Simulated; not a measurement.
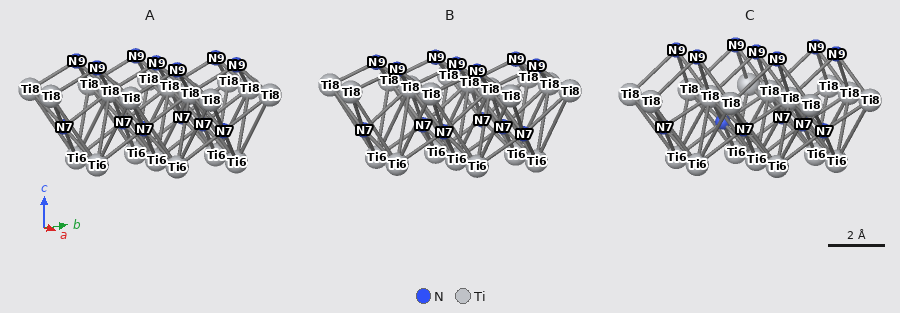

3 geometries from one constrained relaxation of a slab of composition Ti$_{4}$N$_{5}$ (cut from the Fm-3m phase), in shuffled order. Style: ball-and-stick. Shown: the atoms within 5.0 Å of the atom that moves most (axes of the 2 × 3 repeat of the cell, outlined in the plane, without the vacuum), from a free direction.

Case: N put at a hollow Ti-Ti-Ti site. The slab is the (1 1 1) face of TiN with N on it. 4 atoms are held fixed.

Level of theory: DFT PBEsol, scalar-relativistic, plane waves, PAW. Settings: plane-wave cutoff 420 eV; k-point mesh 12 × 12 × 1; occupations gaussian; smearing width 0.1 eV; no spin polarisation; dipole correction; atoms relaxed in a fixed cell; force threshold 0.03 eV/Å; at most 70 steps.

**Order the frames from highest to lowest energy.**

C, A, B. They are steps 0, 2, 6, at +3.045 eV per cell of the calculation, +0.495 eV per cell of the calculation relative to the last. The atom that moves furthest is N9 (0.44 Å along the normal (−c)). By element the largest moves are N 0.44 Å, Ti 0.34 Å. The cell doesn't change. Near-neighbour distances that change, for instance: Ti8–N9 2.319 → 1.885 Å, Ti6–Ti8 2.870 → 3.142 Å, N7–Ti8 2.017 → 2.282 Å, Ti6–N7 2.118 → 2.053 Å. Bond angles that change, for instance: Ti8–N9–Ti8 79.7° → 104.1°, Ti8–N7–Ti8 95.0° → 81.3°, Ti6–N7–Ti8 87.9° → 92.7°. The energy falls by 3.045 eV per cell of the calculation in 6 geometry steps. The largest force component left free by the constraints goes from 5.5 to 0.021 eV/Å. Cost: 44 s on 2 threads of Intel(R) Xeon(R) 6975P-C (Granite Rapids), on a shared host, peak memory 0.55 GiB.

Limits of the set-up: the cell has an odd number of electrons but was run without spin polarisation; the periodic images lie only 3.0 Å apart, so the values are limited by the cell's size.
